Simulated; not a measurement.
Run report: Ti3Si, phonon calculation

System: Ti3Si (P6₃/mmc, 8 atoms in the cell).
Method: DFT LDA, scalar-relativistic, plane waves, PAW, no spin polarisation.

The structure derives from a Materials Project entry. It belongs to a series of runs on one base structure; here: phonon dispersion, density of states and thermodynamics.

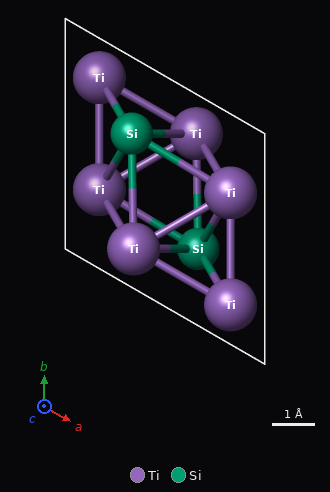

**Figure 1.** The structure (ball-and-stick view of the cell of the calculation, along the c axis). An atom can appear more than once, as a periodic image.

Input
```yaml
crystal:
  lattice:
    - [5.5158334969, 0.0, 0.0]
    - [-2.7579167485, 4.7768519313, 0.0]
    - [0.0, 0.0, 4.4524528779]
  atoms:
    - { symbol: Ti, position: [0.3427272438, 0.1713636219, 0.75] }
    - { symbol: Ti, position: [0.8286363781, 0.1713636219, 0.75] }
    - { symbol: Ti, position: [0.8286363781, 0.6572727562, 0.75] }
    - { symbol: Ti, position: [0.6572727562, 0.8286363781, 0.25] }
    - { symbol: Ti, position: [0.1713636219, 0.8286363781, 0.25] }
    - { symbol: Ti, position: [0.1713636219, 0.3427272438, 0.25] }
    - { symbol: Si, position: [0.3333333333, 0.6666666667, 0.75] }
    - { symbol: Si, position: [0.6666666667, 0.3333333333, 0.25] }
basis:
  ecutwfc: 420
kpoints:
  mp_grid: { grid: [6, 6, 8] }
hamiltonian:
  xc: lda
scf:
  occupations: { method: fermi_dirac, width: 0.15 }
output:
  eigenvalues: true
phonons:
  method: dfpt
  eigenvectors: true
  qmesh: [2, 2, 2]
  temperatures: { t_max: 1000, t_step: 100 }
  qpath:
    path:
      - [[0.0, 0.0, 0.0], [0.5, 0.0, 0.0], [0.33333333, 0.33333333, 0.0], [0.0, 0.0, 0.0], [0.0, 0.0, 0.5], [0.5, 0.0, 0.5], [0.33333333, 0.33333333, 0.5], [0.0, 0.0, 0.5]]
      - [[0.5, 0.0, 0.5], [0.5, 0.0, 0.0]]
      - [[0.33333333, 0.33333333, 0.5], [0.33333333, 0.33333333, 0.0]]
    npoints: 8
```

Run on 4 threads of Intel Xeon @ 2.50GHz (Skylake/Cascade Lake), 189 GiB of memory available, shared host.

Run as:
```bash
dft run input.yaml --threads 4 --pin off --max-ram 12288MiB --backend cpu --events-out ev --progress --plain --runs-dir out
```

Output
```
Warning: phonons: the dynamical matrix that this run interpolates holds no multipole term above the dipole-dipole one, and a site of this crystal is no centre of inversion, so its interpolated transverse optical and acoustic branches and sound speeds can stay off near Gamma, and the density of states and the thermodynamics with them. What a run solves at a wave vector of phonons.qpoints, Gamma apart, where the deck admits one, is free of this, and under fd what a larger phonons.supercell samples
band count auto-derived: 49 (N_el = 80.0; filled up to band 40; 48 by the electrons, moments and atoms)
Engine: dft, x86_64-unknown-linux-gnu
Pseudopotentials: kind: paw
Pseudopotential: Ti, paw, valence charge 12, recommended cutoff 420 eV (normal), Ti.paw
Pseudopotential: Si, paw, valence charge 4, recommended cutoff 420 eV (normal), Si.paw
Functional definition: SPW92
  exchange = slater_x
  correlation = pw_c
Crystal: 8 atoms, lattice volume = 117.315 Å³
Basis set: ecut = 420 eV, 2301 PW (Γ), exchange–correlation on 80×80×60 points (8 copies of the dense FFT grid, shifted against one another)
Bands: 49, of which v1, the nominal top of the filled ones, is band 40 counted from 1 (39 counted from 0)
Symmetry: 24 space group operations
k-points: 35 of 288
Non-local potential: Ti, projectors of the file, l = 0: 3, l = 1: 2, l = 2: 3, l = 3: 1
Non-local potential: Si, projectors of the file, l = 0: 2, l = 1: 2, l = 2: 2
PAW form: soft (Blöchl's): semilocal exchange-correlation on the pseudo side does not see the compensation charge
PAW frozen core: Ti, regenerated for the run's functional, and the local potential with it (the file was generated under x = pbe(κ = 0.804, μ = 0.2195149727645171), c = pbe(β = 0.06672455060314922))
PAW frozen core: Si, regenerated for the run's functional, and the local potential with it (the file was generated under x = pbe(κ = 0.804, μ = 0.2195149727645171), c = pbe(β = 0.06672455060314922))
PAW one-centre angular grid: Ti, 590 points (default); XC on 64 Gauss nodes
PAW one-centre angular grid: Si, 110 points (default); XC on 64 Gauss nodes
Initial density: superposition of atomic densities (neutral atoms: chi_scale 0, normalization atom), corrected by the library's trained network
Initial wavefunctions: pseudopotential atomic-orbital guess
Functional: x = slater, c = lda
SCF iter   1: F=—  HF=-15923.626219 eV  |F-HF|=—  |Δ(HF+E_count)|=         —  Δρ=6.16e-3  dr2=2.47e-2  ethr=1.77e-3  ⟨swp⟩=6.2  Hψ=6751  notcnv=0
preconditioner: auto → Kerker (q_TF=auto, 2.560 Å⁻¹)  [metal: Δε(μ)=0.004 eV  Ē_g=3.910 eV  σ=0.150 eV  W_gap=0.01  n_scr=26 (ndim 8)  ℏωp=19.4 eV  f_vac=0.000  D(μ)=7.17/eV (n_scr^D=70)]
SCF iter   2: F=—  HF=-15923.620100 eV  |F-HF|=—  |Δ(HF+E_count)|=   6.12e-3  Δρ=3.34e-3  dr2=8.60e-3  ethr=3.09e-5  ⟨swp⟩=2.2  Hψ=2389  notcnv=0
SCF iter   3: F=—  HF=-15923.618085 eV  |F-HF|=—  |Δ(HF+E_count)|=   2.02e-3  Δρ=5.88e-4  dr2=5.94e-4  ethr=1.07e-5  ⟨swp⟩=2.3  Hψ=2399  notcnv=0
SCF iter   4: F=—  HF=-15923.617938 eV  |F-HF|=—  |Δ(HF+E_count)|=   1.47e-4  Δρ=1.58e-4  dr2=2.65e-5  ethr=7.42e-7  ⟨swp⟩=2.0  Hψ=2276  notcnv=0
SCF iter   5: F=—  HF=-15923.617926 eV  |F-HF|=—  |Δ(HF+E_count)|=   1.13e-5  Δρ=4.37e-5  dr2=2.07e-6  ethr=3.31e-8  ⟨swp⟩=2.1  Hψ=3084  notcnv=0
SCF iter   6: F=—  HF=-15923.617923 eV  |F-HF|=—  |Δ(HF+E_count)|=   2.83e-6  Δρ=1.25e-5  dr2=1.81e-7  ethr=2.59e-9  ⟨swp⟩=3.0  Hψ=3679  notcnv=0
SCF iter   7: F=—  HF=-15923.617923 eV  |F-HF|=—  |Δ(HF+E_count)|=   2.96e-8  Δρ=2.73e-6  dr2=7.93e-9  ethr=2.26e-10  ⟨swp⟩=2.0  Hψ=2292  notcnv=0
SCF iter   8: F=—  HF=-15923.617923 eV  |F-HF|=—  |Δ(HF+E_count)|=   2.19e-9  Δρ=5.00e-7  dr2=2.69e-10  ethr=9.92e-12  ⟨swp⟩=3.0  Hψ=3820  notcnv=0
SCF iter   9: F=—  HF=-15923.617923 eV  |F-HF|=—  |Δ(HF+E_count)|=  6.18e-11  Δρ=1.14e-7  dr2=1.05e-11  ethr=1.00e-12  ⟨swp⟩=1.6  Hψ=1999  notcnv=0
SCF iter  10: F=-15923.617923 eV  HF=-15923.617923 eV  |F-HF|=3.64e-12  |Δ(HF+E_count)|=  1.56e-10  Δρ=2.84e-8  dr2=6.77e-13  ethr=1.00e-12  ⟨swp⟩=5.7  Hψ=6989  notcnv=0
SCF 1 converged in 10 iterations: F = -15923.617923 eV  dr2 = 6.77e-13
  greatest PAW one-centre occupation: 0.999 electrons in one spin orbital (limit 2), on the Ti atom at site 5 (counted from 0), in its partial waves of l = 0
Initial density: read from a saved state, or passed on in memory by an earlier SCF of this step, an earlier step, the calling program or the single point that the run made first
iter 1 solved again at ethr=4.41e-7 eV; its pass at ethr=3.10e-3 eV (dr2=3.53e-4 eV) is discarded
SCF iter   1: F=—  HF=-15923.617925 eV  |F-HF|=—  |Δ(HF+E_count)|=         —  Δρ=5.56e-7  dr2=3.05e-10  ethr=4.41e-7  ⟨swp⟩=3.5  Hψ=10775  notcnv=0
eigensolver tolerance schedule: the retry pair's looser diagonalisation over-reported the residual by 1157999.84 of it (diagonalisation noise at an unbounded share of the residual, at the tolerance the schedule requests for it); recorded, not acted on — ethr = c·dr2/N_el stays at c = 1.0e-1
preconditioner: auto → Kerker (q_TF=auto, 2.560 Å⁻¹)  [metal: Δε(μ)=0.007 eV  Ē_g=3.901 eV  σ=0.150 eV  W_gap=0.01  n_scr=26 (ndim 8)  ℏωp=19.4 eV  f_vac=0.000  D(μ)=7.27/eV (n_scr^D=70)]
SCF iter   2: F=—  HF=-15923.617923 eV  |F-HF|=—  |Δ(HF+E_count)|=   2.00e-6  Δρ=2.82e-7  dr2=6.73e-11  ethr=1.00e-12  ⟨swp⟩=4.3  Hψ=4657  notcnv=0
SCF iter   3: F=—  HF=-15923.617923 eV  |F-HF|=—  |Δ(HF+E_count)|=  9.09e-12  Δρ=1.83e-7  dr2=2.99e-11  ethr=1.00e-12  ⟨swp⟩=1.0  Hψ=1715  notcnv=0
iter 4 did not close the SCF: its close was put off for the readings that it lacked (scf_convergence_deferred on its scf_iter line)
SCF iter   4: F=-15923.617923 eV  HF=-15923.617923 eV  |F-HF|=5.46e-12  |Δ(HF+E_count)|=  5.46e-12  Δρ=9.83e-8  dr2=9.47e-12  ethr=1.00e-12  ⟨swp⟩=1.0  Hψ=1715  notcnv=0
iter 5 did not close the SCF: its close was put off for the readings that it lacked (scf_convergence_deferred on its scf_iter line)
SCF iter   5: F=-15923.617923 eV  HF=-15923.617923 eV  |F-HF|=1.82e-12  |Δ(HF+E_count)|=  1.82e-12  Δρ=6.29e-8  dr2=3.90e-12  ethr=1.00e-12  ⟨swp⟩=1.0  Hψ=1715  notcnv=0
iter 6 did not close the SCF: its close was put off for the readings that it lacked (scf_convergence_deferred on its scf_iter line)
SCF iter   6: F=-15923.617923 eV  HF=-15923.617923 eV  |F-HF|=0.00e0  |Δ(HF+E_count)|=  3.64e-12  Δρ=3.43e-8  dr2=1.17e-12  ethr=1.00e-12  ⟨swp⟩=1.0  Hψ=1715  notcnv=0
iter 7 did not close the SCF: its close was put off for the readings that it lacked (scf_convergence_deferred on its scf_iter line)
SCF iter   7: F=-15923.617923 eV  HF=-15923.617923 eV  |F-HF|=3.64e-12  |Δ(HF+E_count)|=  3.64e-12  Δρ=2.20e-8  dr2=4.73e-13  ethr=1.00e-12  ⟨swp⟩=1.0  Hψ=1715  notcnv=0
SCF iter   8: F=-15923.617923 eV  HF=-15923.617923 eV  |F-HF|=1.82e-12  |Δ(HF+E_count)|=  3.64e-12  Δρ=6.47e-9  dr2=4.23e-14  ethr=1.00e-12  ⟨swp⟩=1.1  Hψ=3619  notcnv=0
SCF 2 converged in 8 iterations: F = -15923.617923 eV  dr2 = 4.23e-14
phonons: the bands overlap, so this run is a metal and interpolates without the dipole-dipole term. If the crystal is really an insulator or semiconductor, its LO-TO splitting is missing
NSCF: frozen V_eff on 35 k-points
NSCF: frozen V_eff on 100 k-points
DFPT response loops at q = (0, 0, 0) (fractional): preconditioner auto → Kerker (q_TF=auto, 2.560 Å⁻¹) (partly filled bands, converged f_vac=0.000); β = 1.00, the filter's whole step (`scf.mixing.beta` (0.50) is not read by the response loops under this deck's `scf.mixing.preconditioner`; to damp them name `kerker` or `kerker_dos`, under which they read `scf.mixing.beta`, and type it under 1.00, their step now; both keys bind the ground state too); Broyden in place of MSR1
NSCF: frozen V_eff on 200 k-points
DFPT response loops at q = (0, 0, -0.5) (fractional): mixed as the last ones told, above
NSCF: frozen V_eff on 200 k-points
DFPT response loops at q = (0, -0.5, 0) (fractional): mixed as the last ones told, above
NSCF: frozen V_eff on 200 k-points
DFPT response loops at q = (0, -0.5, -0.5) (fractional): mixed as the last ones told, above
SCF converged after 10 iterations
Free energy (F): -15923.617923 eV
Harris-Foulkes:  -15923.617923 eV  (|F-HF|=3.64e-12)
Internal energy: -15923.053549 eV  (E = F + TS)
E sigma→0 (E₀):  -15923.335736 eV
Entropy (-TS):   -0.564374 eV (-70.547 meV/atom)
Fermi energy:    14.375099 eV
--- Per-component energies (eV) ---
  E_band       = -779.394867
  E_kinetic    = 1738.976475
  E_local      = -5052.631245  (includes V_loc(G=0)·N_el)
  E_nonlocal   = 128.246321
  E_hartree    = 2142.167268
  E_xc         = -698.749208
  E_vxc        = -836.209924  (∫ρ·V_xc dr)
  E_paw        = -6970.364497  (= ΣΔE_a)
  E_vpaw       = -1042.111651  (= ΣTr[D̂ρ^β])
  E_aug_tail   = 0.000610  (compensation charges beyond the density's cutoff)
  E_ewald      = -7212.823636
  E_core_change = 2.124363  (= ΣΔE_core)
  E_smearing   = -0.564374  (= −TS)
  E_closure    = 0.000000  (closes the sum)
  Σ components = -15923.617923   (vs F -15923.617923, Δ=0.00e0)
--- Band table (eV; the first three rows and the last of 35) ---
  k-point 0: bands = ["-41.6124", "-41.4539", "-41.4453", "-41.4453", "-41.3701", "-41.3701", "-18.5735", "-18.5381", "-18.3804", "-18.3684", "-18.3684", "-18.2800", "-18.2800", "-18.2344", "-18.2344", "-18.0545", "-17.8964", "-17.8964", "-17.8131", "-17.7958", "-17.6813", "-17.6813", "-17.6753", "-17.6753", "4.5832", "6.5823", "10.7091", "11.1881", "11.1881", "11.4654", "11.4654", "11.5670", "12.1662", "12.5211", "12.5690", "12.5690", "12.9443", "12.9443", "13.7549", "14.2651", "14.8796", "14.8796", "14.9437", "14.9906", "14.9906", "16.2430", "16.2430", "16.3769", "16.6005"]
  k-point 1: bands = ["-41.6065", "-41.4600", "-41.4424", "-41.4424", "-41.3729", "-41.3729", "-18.5705", "-18.5349", "-18.4107", "-18.4107", "-18.3645", "-18.3050", "-18.3050", "-18.1747", "-18.1747", "-18.0449", "-17.8870", "-17.8870", "-17.8376", "-17.8058", "-17.6814", "-17.6814", "-17.6764", "-17.6764", "4.6888", "6.5367", "10.8154", "11.1844", "11.2113", "11.2113", "11.5823", "11.5823", "11.9828", "12.6392", "12.6392", "12.8126", "12.8126", "12.8485", "13.7762", "14.3825", "14.8180", "14.8180", "15.0360", "15.0360", "15.0437", "16.2244", "16.2838", "16.2838", "16.4934"]
  k-point 2: bands = ["-41.5894", "-41.4773", "-41.4342", "-41.4342", "-41.3811", "-41.3811", "-18.5625", "-18.5309", "-18.4614", "-18.4614", "-18.3630", "-18.3630", "-18.3137", "-18.0748", "-18.0748", "-18.0173", "-17.9064", "-17.8728", "-17.8728", "-17.8344", "-17.6822", "-17.6822", "-17.6791", "-17.6791", "4.9837", "6.4050", "10.6285", "10.8167", "11.2909", "11.2909", "11.8989", "11.8989", "11.9028", "12.5161", "12.5161", "12.8294", "12.8294", "13.2721", "13.8206", "14.5460", "14.6568", "14.6568", "15.0190", "15.0190", "15.3373", "15.8991", "16.2702", "16.2702", "16.2739"]
  k-point 34: bands = ["-41.4904", "-41.4904", "-41.4514", "-41.4514", "-41.4077", "-41.4077", "-18.4476", "-18.4476", "-18.3608", "-18.3608", "-18.2773", "-18.2773", "-18.1398", "-18.1398", "-18.1279", "-18.1279", "-17.9763", "-17.9763", "-17.8613", "-17.8613", "-17.8263", "-17.8263", "-17.7260", "-17.7260", "6.4376", "6.4376", "9.5902", "9.5902", "10.6624", "10.6624", "12.0579", "12.0579", "12.3923", "12.3923", "13.6954", "13.6954", "13.7537", "13.7537", "13.9445", "13.9445", "14.7577", "14.7577", "15.0724", "15.0724", "15.2428", "15.2428", "15.7089", "15.7089", "16.0873"]
--- Phonons (Γ-DFPT): 4 representative perturbations + reference (Σ response iterations 12) ---
  ASR residual: 1.453e-3 → 0.000e0 eV/Å²; symmetrization residual: 1.940e-6 eV/Å²
  ASR residual per site (eV/Å²): 1.35e-3 1.35e-3 1.45e-3 1.35e-3 1.35e-3 1.45e-3 8.71e-6 8.71e-6
  Γ frequencies (cm⁻¹): 0.00 0.00 0.00 76.53 76.53 136.45 136.45 155.01 191.00 191.00 202.89 251.14 251.14 264.04 264.04 281.23 281.40 288.06 302.65 305.32 305.32 325.25 328.94 328.94
--- Phonons (arbitrary-q DFPT): 4 irreducible q on the 2×2×2 mesh ---
  q = [0.0000, 0.0000, 0.0000] (star 1, of the zone-centre solve; hermiticity 3.76e-7, symmetrization 7.83e-8): -0.00 0.00 0.00 76.53 76.53 136.45 136.45 155.01 191.00 191.00 202.89 251.14 251.14 264.04 264.04 281.23 281.40 288.06 302.65 305.32 305.32 325.25 328.94 328.94
  q = [0.0000, 0.0000, -0.5000] (star 1, 4 solved perturbations in 265 linear systems a pass and spin channel, the states on 100 of 288 k-point pairs; hermiticity 4.41e-7, symmetrization 6.32e-8): 109.35 109.35 109.35 109.35 199.79 199.79 204.07 204.07 204.07 204.07 214.88 214.88 229.38 229.38 229.38 229.38 252.96 252.96 318.68 318.68 325.47 325.47 325.47 325.47
  q = [0.0000, -0.5000, 0.0000] (star 3, 9 solved perturbations in 690 linear systems a pass and spin channel, the states on 100 of 288 k-point pairs; hermiticity 6.89e-7, symmetrization 6.84e-11): -46.81 105.01 120.47 131.33 158.73 170.57 185.51 186.69 190.53 202.11 215.55 223.31 229.80 231.09 237.80 263.63 264.83 265.57 296.70 306.81 312.15 313.64 317.64 328.99
  q = [0.0000, -0.5000, -0.5000] (star 3, 9 solved perturbations in 690 linear systems a pass and spin channel, the states on 100 of 288 k-point pairs; hermiticity 7.29e-7, symmetrization 4.91e-11): 125.45 125.45 137.84 137.84 145.84 145.84 187.04 187.04 191.13 191.13 204.78 204.78 243.92 243.92 260.56 260.56 265.07 265.07 304.72 304.72 323.78 323.78 324.42 324.42
  sum rule: each row above includes the acoustic sum rule's correction from the zone centre's row sums; it moved no ω² by more than (2.87 cm⁻¹)²
  mesh force constants: q→R imaginary residual 8.37e-18; ASR residual 1.453e-3 → 0.000e0 eV/Å²; symmetrization residual 1.066e-14 eV/Å²
  interpolated dispersion: 75 rows × 24 modes
  density of states and harmonic sums: on the 14×14×14 q-mesh, interpolated from the force constants of a 2×2×2 supercell (no non-analytic term)
  largest difference from the sums on the solved wave vectors: F 1.39e-1 eV, S 1.91e-4 and C_V 5.17e-5 eV/K
  zero-point energy: 0.330605 eV/cell   skipped modes (ω ≤ 0): 37, of them read as no rigid motion or as one in doubt: 34 (1.498e-1 modes/cell left out, lowest -54.34 cm⁻¹)   left out of the sums: 6.29e-3 of the cell's modes: C_V's classical limit lies that fraction below 3 k_B per atom; for a crystal, a wire or a layer, F and S can be off by more, and a phonons.interpolated_qmesh denser along its periods is the remedy for the sampling
```

File phthermo.tsv
```
# format = dft-phthermo/1
# interpolated_qmesh = 14 14 14
# force_constants_supercell = 2 2 2
# non_analytic_term = not included (the non-analytic LO-TO correction is not applied to the interpolated dynamical matrix; polar crystals: no LO-TO splitting at GAMMA, and LO and other optical branches, acoustic branches and sound speeds, and with them the density of states and the thermodynamics, can be off between the wave vectors that the force constants were sampled on, most near GAMMA; a larger extent of the force constants narrows that region and is not shown to mend the acoustic slopes)
# zero_point_energy_ev = 3.3060525798e-1
# n_skipped_modes = 37
# share_of_modes_left_out = 6.2864431487e-3
# vibrations_at_or_below_zero_n_entries = 34
# vibrations_at_or_below_zero_modes_per_cell = 1.4978134111e-1
# vibrations_at_or_below_zero_lowest_omega_inv_cm = -54.338
# rigid_motions_known_by = geometry
# t_k	f_vib_ev	s_ev_per_k	c_v_ev_per_k
0.0000	3.3060525798e-1	0.0000000000e0	0.0000000000e0
100.0000	3.1400853305e-1	5.2172630241e-4	9.6502317505e-4
200.0000	2.1419780685e-1	1.4465888653e-3	1.6439215673e-3
300.0000	3.2160064358e-2	2.1601344595e-3	1.8542058016e-3
400.0000	-2.1228702529e-1	2.7066329594e-3	1.9380920884e-3
500.0000	-5.0555465996e-1	3.1439812643e-3	1.9789844903e-3
600.0000	-8.3861995848e-1	3.5069902530e-3	2.0017766176e-3
700.0000	-1.2051839623e0	3.8166935104e-3	2.0157222168e-3
800.0000	-1.6006332226e0	4.0864919383e-3	2.0248564059e-3
900.0000	-2.0214546050e0	4.3253709677e-3	2.0311569097e-3
1000.0000	-2.4648883305e0	4.5396213584e-3	2.0356827900e-3
```

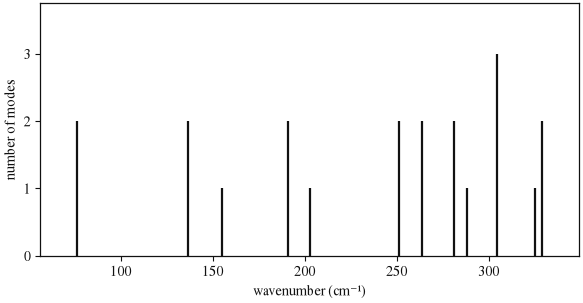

**Figure 2.** Optical phonons at the zone centre (no LO–TO term); neighbouring modes closer than 3 cm⁻¹ are counted in one stick. 21 modes from 77 to 329 cm⁻¹, none imaginary.

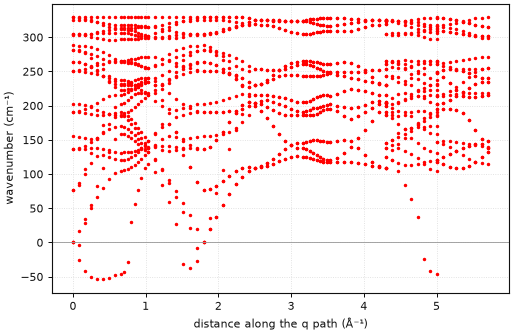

**Figure 3.** Phonon frequencies along the path of the input (imaginary ones negative). The highest is 330 cm⁻¹; the lowest is 54i cm⁻¹, so the structure is dynamically unstable.

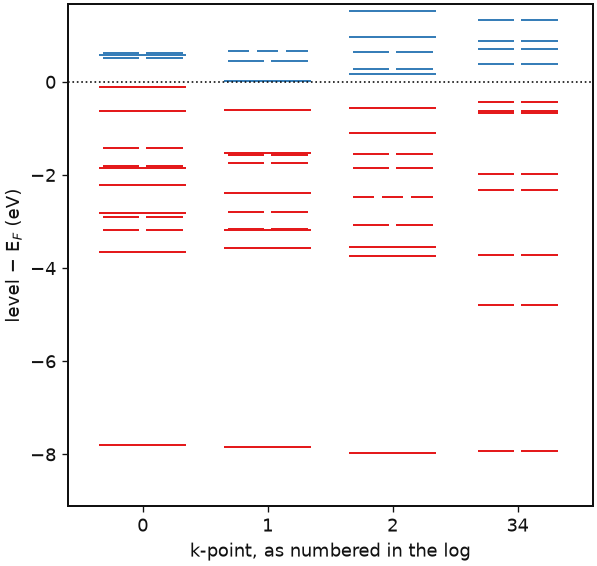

**Figure 4.** Kohn–Sham levels near the Fermi level (dotted) at the few k-points that the log prints; levels within 0.02 eV of each other stand side by side. The system is metallic on the full mesh.

Summary

| quantity | value |
| --- | --- |
| outcome | converged |
| space group (tolerance 0.01 Å) | P6₃/mmc (194) |
| electrons treated | 80 |
| free energy | −15923.6179 eV |
| Fermi energy | 14.375 eV |
| gap on the k-point mesh | none (metallic) |
| wall time | 14 min (CPU time 48 min) |
| peak memory | 1.9 GiB |

Notes

Results are sensitive to the k-point mesh.
